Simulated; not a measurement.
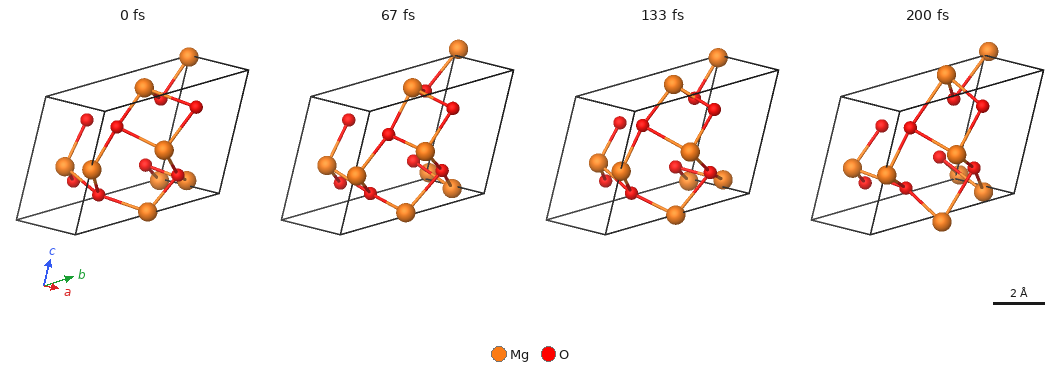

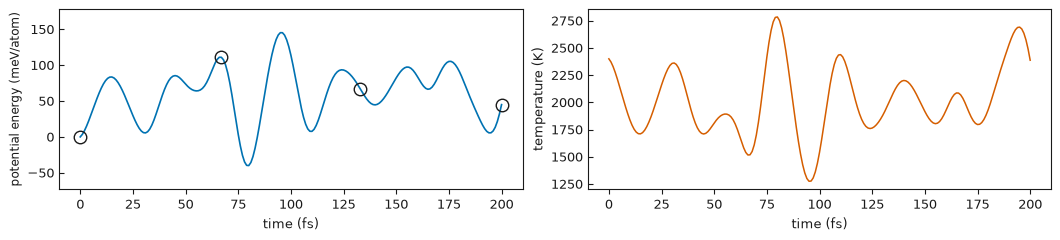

A Born-Oppenheimer molecular dynamics run of MgO with a Mg vacancy (15 atoms in the cell, charge -2), 200 fs long. It starts from the last geometry of an earlier run, with fresh velocities. Frames and the history of the run. Style: ball-and-stick. Shown: the reduced simulation cell, slightly off an axis. Bonds to atoms that aren't drawn are left out. Lengths and directions refer to the drawn axes.

Computed with DFT PBE, scalar-relativistic, plane waves, PAW. Settings: plane-wave cutoff 200 eV; k-point mesh 2 × 2 × 2; Fermi-Dirac smearing 0.05 eV; Nosé-Hoover thermostat (NVT); set temperature 2400 K; time step 1 fs; thermostat time 200.0 fs.

Q: Describe the run.

A: In the second half of the run the atoms are, in the root-mean-square, this far from where they began (common drift taken out): Mg 0.34 Å, O 0.32 Å. Against the typical shortest distance between atoms in the first frame, about 1.9 Å these are large excursions, but over 200 fs one can't yet tell strong vibration from the start of diffusion. Over the second half the temperature averages 2078 K (spread ±265 K). The potential energy in the second half lies on average 63.5 meV per atom above the first frame. The plane-wave cutoff is below what these potentials need, so energies and forces are off.

Limits of the set-up: the cutoff lies below the recommended one; the periodic images lie only 6.1 Å apart, so the values are limited by the cell's size; the cell is charged, on a uniform background, and energies carry no finite-size correction.

The PBE dynamics run behind this (15 atoms in its input) took 3.8 min (wall time) on one thread of Arm Neoverse V1. Command: `dft run input.yaml --threads 1 --pin off --max-ram 3072MiB --backend cpu --events-out ev --progress --plain --runs-dir out`. The host was shared, so the time is rough. The program was a development build.
